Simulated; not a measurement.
Si

Input file:

```
crystal:
  lattice:
    - [1.3042457136, -2.2590198415, 0.0]
    - [0.0, 0.0, -2.470761206]
    - [7.8254742816, 4.5180396831, -0.4941522412]
  atoms:
    - { symbol: Si, position: [0.0, -0.175, 0.875] }
    - { symbol: Si, position: [0.5, -0.025, 0.125] }
    - { symbol: Si, position: [0.0, -0.075, 0.375] }
    - { symbol: Si, position: [0.5, -0.125, 0.625] }
basis:
  ecutwfc: 420
kpoints:
  mp_grid: { grid: [22, 24, 7] }
hamiltonian:
  xc: lda
scf:
  occupations: { method: gaussian, width: 0.15 }
output:
  forces: true
  stress: true
  eigenvalues: true
  write_density: true
  write_potential: true
  elf: true
  volumetric_format: npy
```

Run with:

```sh
dft run input.yaml --threads 2 --pin off --max-ram 5120MiB --backend cpu --events-out ev --progress --plain --runs-dir out
```

Below, planes, directions and counts refer to the conventional cell (a = 2.47 Å, b = 2.61 Å, c = 9.05 Å, α = 90.00°, β = 93.13°, γ = 90.00°).

Space group P2₁/m; a cell that goes back to a database of computed crystals (as listed there, or changed since), not necessarily the ambient phase.

All numbers below come from DFT LDA, scalar-relativistic, plane waves, PAW.

The density is the valence pseudo-density of a PAW calculation; it isn't the true density close to the nuclei.

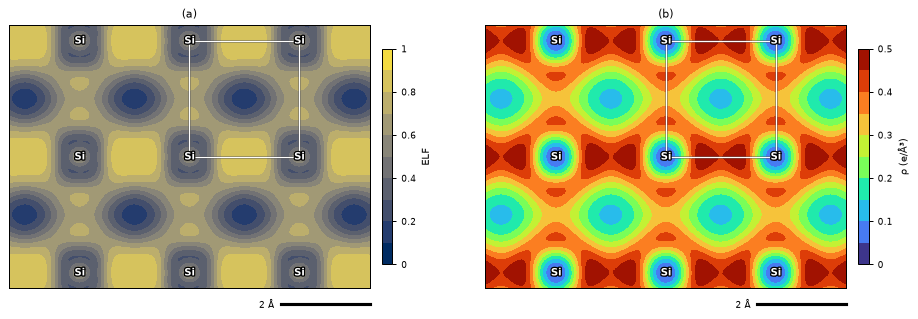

Figure 1. (a) ELF; (b) valence pseudo-density on the (001) plane of the conventional cell.

**What do the fields say about this system?**

Atoms in the plane: Si.
Si–Si (2.47 Å): ρ at the midpoint is about 0.45 e/Å³; the ELF peaks at about 0.90 between the atoms.
Between the atoms the lowest density in this plane is 0.13 e/Å³.

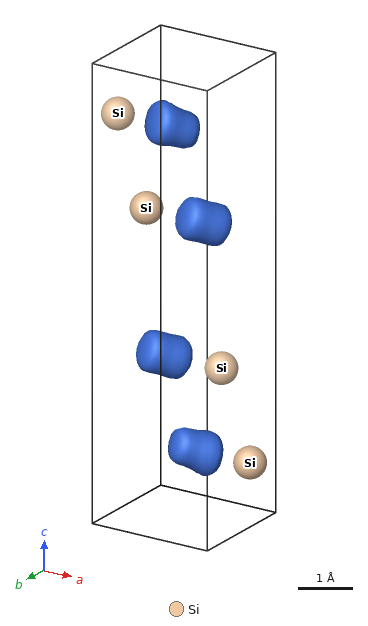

Figure 2. Isosurface of the electron localisation function at 0.8 (blue), seen at an oblique angle. Only the valence region is drawn (cores and ρ < 0.01 e/Å³ removed).

**What do the ELF domains correspond to?**

The ELF exceeds this value in four regions between bonded Si–Si atoms, counted in one cell of 4 atoms. Any copies at cell faces, edges or corners count once.

**Metal or insulator at this level of theory?**

It is metallic or semimetallic at this level of theory: no gap opens.

Cost: the LDA single point behind this (4 atoms in its input) took 52 s of wall time on 2 threads of Intel Xeon Platinum 8259CL (Skylake/Cascade Lake), with a peak memory of 1.2 GiB. The host was shared, so the time is rough. The program was a development build.
